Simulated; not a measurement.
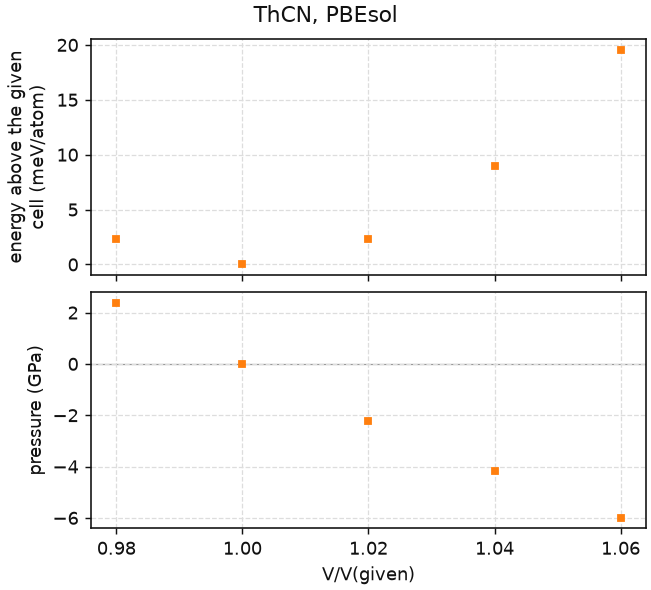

The figure shows the energy above the given cell and pressure against V/V(given) for ThCN, space group P-3m1 (No. 164).

Cell as given: a = 3.972 Å, b = 3.972 Å, c = 7.287 Å, α = 90.00°, β = 90.00°, γ = 60.00°; 6 atoms.

Calculation: plane-wave density functional theory, PAW datasets, Gaussian smearing 0.05 eV: equation of state, the given zero-pressure cell scaled in volume with shape and atoms relaxed (as far as symmetry leaves them free). Level: PBEsol, no spin polarisation. The state reached is without moments.

exact exchange fraction 0; fraction rule fixed; exchange screening 0 1/Å; wave cutoff 420 eV; k mesh 6×6×4.

V(given) is 16.60 Å³/atom.

Q: Where is the energy above the given cell lowest, and are there other minima?

A: The lowest computed point is at V/V(given) 1.00 (0.00 meV/atom), and no other minimum shows.

Q: Read off the course of the pressure.

A: It falls from 2.37 GPa at V/V(given) 0.98 to −5.99 GPa at 1.06, and changes sign near 1.00.

Q: What does the calculation give for the bulk modulus?

A: 114 GPa.

Q: What does the calculation give for the bulk modulus pressure slope?

A: 3.59.

Q: What does the calculation give for the gap on the k mesh?

A: 1.88 eV.

Limits of the calculation: no spin-orbit coupling, which matters for these elements.

Time and hardware: 5 of the runs behind this (PBEsol fixed-volume relaxation; inputs of 6 atoms) took 7 to 9 s of wall time each (median 8.7 s), on 8 threads of Arm Neoverse V1. Launch command: `dft run input.yaml --threads 8 --pin off --max-ram 12288MiB --backend cpu --events-out ev --progress --plain --runs-dir out`. The hosts were shared with other jobs. The program was a development build.
